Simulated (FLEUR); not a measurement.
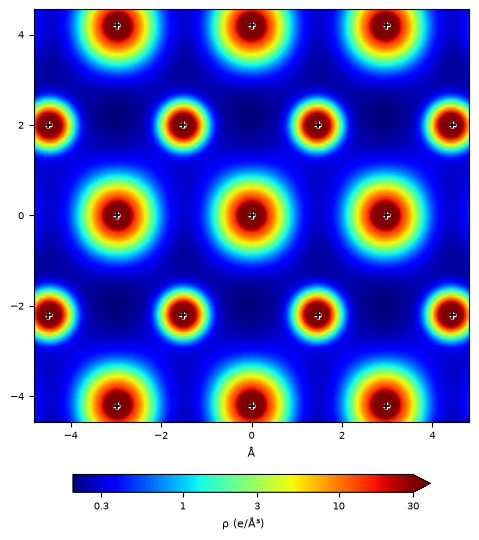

The electron density on a plane through atoms (crosses mark nuclei in the plane).

Level of theory: FLEUR MaX-R8.1 (later development tree), Kohn-Sham DFT of a periodic cell, PBEsol, all-electron.

Candidates:
A. CO$_{2}$, a = 3.95 Å, b = 3.95 Å, c = 6.03 Å, α = 90.00°, β = 90.00°, γ = 90.00°. Space group I-42d; a cell that goes back to a database of computed crystals (as listed there, or changed since), not necessarily the ambient phase.
B. SnO, a = 3.81 Å, b = 3.81 Å, c = 4.89 Å, α = 90.00°, β = 90.00°, γ = 90.00°. Space group P4/nmm; a cell that goes back to a database of computed crystals (as listed there, or changed since), not necessarily the ambient phase.
C. AlRh, a = 2.98 Å, b = 2.98 Å, c = 2.98 Å, α = 90.00°, β = 90.00°, γ = 90.00°. Space group P1; a structure from a database of computed crystals, not necessarily the ambient phase; changed on purpose from its base cell (atoms moved at random by about 0.05 A); not relaxed (largest force 0.7 eV/Å).

> Which candidate gave the map?

Candidate C: AlRh on the (11̄0) plane of the conventional cell, which holds Rh and Al. Al–Rh (2.48 Å): the density is about 0.42 e/Å³ at the midpoint. Al–Rh (2.51 Å): the density is about 0.4 e/Å³ at the midpoint, with its minimum of 0.3 e/Å³ about 0.9 Å from Al.

Wall-clock times: PBEsol band structure (6 atoms), 8.4 min on 4 MPI ranks; PBEsol single point (2 runs, 2 to 4 atoms), 81 s to 24 min each on 1 to 4 threads or MPI ranks. They ran on Arm Neoverse V1 or Intel Xeon Platinum 8488C (Sapphire Rapids). Launch command of the longest: `inpgen -f crystal.txt -profile fastHighL; fleur_MPI`. The times give a sense of scale, and aren't a controlled comparison. The hosts were shared, so the times are rough.
